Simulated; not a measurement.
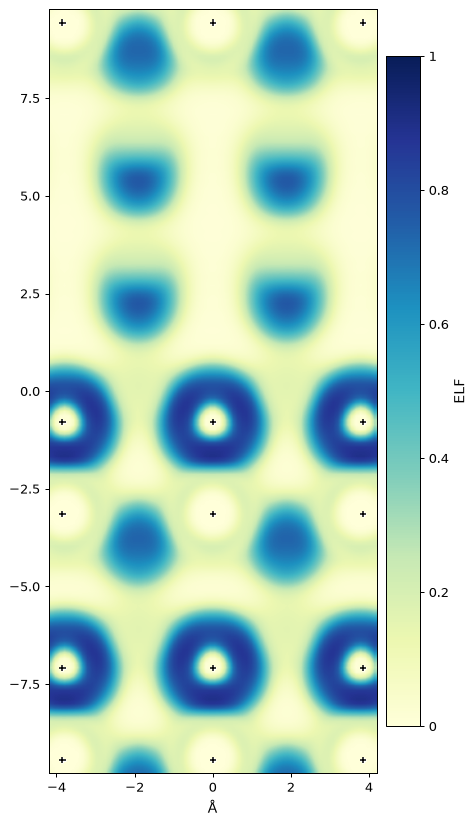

The ELF on a plane through atoms (crosses mark nuclei in the plane).

Method: DFT PBE, scalar-relativistic, plane waves, PAW.

Candidates:
A. ZnS, a = 3.85 Å, b = 3.85 Å, c = 18.87 Å, α = 90.00°, β = 90.00°, γ = 120.00°. Space group P6₃mc; a cell that goes back to a database of computed crystals (as listed there, or changed since), not necessarily the ambient phase.
B. PtSe2, a = 3.83 Å, b = 3.83 Å, c = 6.07 Å, α = 90.00°, β = 90.00°, γ = 120.00°. Space group P-3m1; a structure from a database of computed crystals, not necessarily the ambient phase; changed on purpose from its base cell (biaxial strain in the a-b plane, c and atoms relaxed: +2.0 %).
C. MnH3, a = 3.38 Å, b = 3.38 Å, c = 3.38 Å, α = 90.00°, β = 90.00°, γ = 90.00°. Space group Pm-3n; started from the A15_223 prototype, which need not be the ambient phase; spin-polarised.

**Which system is this?**

Candidate A: ZnS on the (100) plane of the conventional cell, which holds Zn and S. Zn–S (2.36 Å): the ELF peaks at about 0.90 in the valence shell of S, 0.9 Å from its nucleus, and is about 0.55 at the midpoint.

Time and hardware: 3 timed runs behind this (PBE cell relaxation; inputs of 3 to 12 atoms) needed 63 s to 2.2 min of wall time each, on 1 to 4 threads of Intel Xeon Platinum 8259CL (Skylake/Cascade Lake). The hosts were shared, and the program was a development build.
